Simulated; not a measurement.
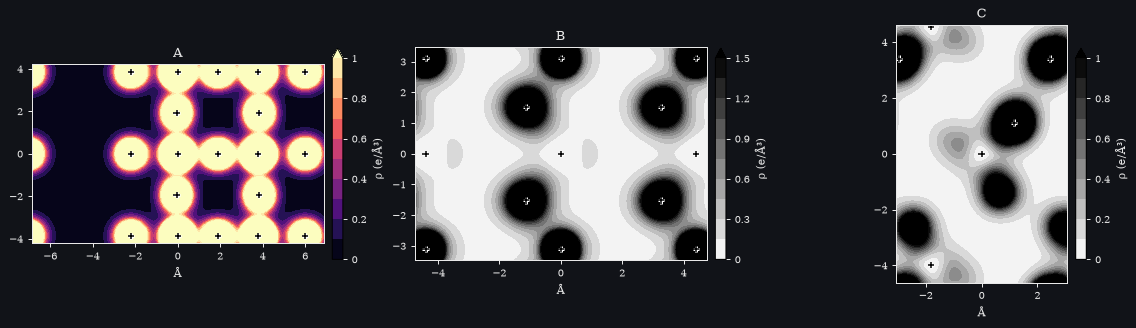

The valence pseudo-density of 3 systems, each on a plane through atoms (crosses mark nuclei in the plane).

Computed with DFT r2SCAN, scalar-relativistic, plane waves, PAW.

System 1: SiO₂, the (110) plane of the conventional cell. Space group P3₂21.

System 2: Ta₂O₅, the (100) plane of the conventional cell. Space group Cmmm; a cell that goes back to a database of computed crystals (as listed there, or changed since), not necessarily the ambient phase.

System 3: Al₃GaN₄, the (110) plane of the conventional cell. Space group P-43m; a cell that goes back to a database of computed crystals (as listed there, or changed since), not necessarily the ambient phase.

```xyz
8
Lattice="4.4012 0.0000 0.0000 0.0000 4.4012 0.0000 0.0000 0.0000 4.4012" Properties=species:S:1:pos:R:3 pbc="T T T"
Al    2.2006    2.2006    0.0000
Al    2.2006    0.0000    2.2006
Al    0.0000    2.2006    2.2006
Ga    0.0000    0.0000    0.0000
N     3.2765    3.2765    1.1247
N     3.2765    1.1247    3.2765
N     1.1247    3.2765    3.2765
N     1.1247    1.1247    1.1247
```

Match each panel to its system.

Answer. Panel A is system 2, Ta₂O₅: the plane holds Ta and O. Ta–O (1.90 Å): the density is about 1.1 e/Å³ at the midpoint. Panel B is system 3, Al₃GaN₄: the plane holds Al, Ga and N. Al–N (1.89 Å): ρ at the midpoint is about 0.69 e/Å³. Panel C is system 1, SiO₂: the plane holds Si and O. Si–O (1.62 Å): the density is about 1.3 e/Å³ at the midpoint.

Wall times: r2SCAN single point (2 runs, 7 to 9 atoms), 9.2 to 13 s each; r2SCAN cell relaxation (8 atoms), 42 s. They ran on 2 threads of various AMD EPYC and Intel Xeon processors. Launch command: `dft run input.yaml --threads 2 --pin off --max-ram 5120MiB --backend cpu --events-out ev --progress --plain --runs-dir out`. This isn't a like-for-like benchmark. The hosts were shared, so the times are rough. The program was a development build.
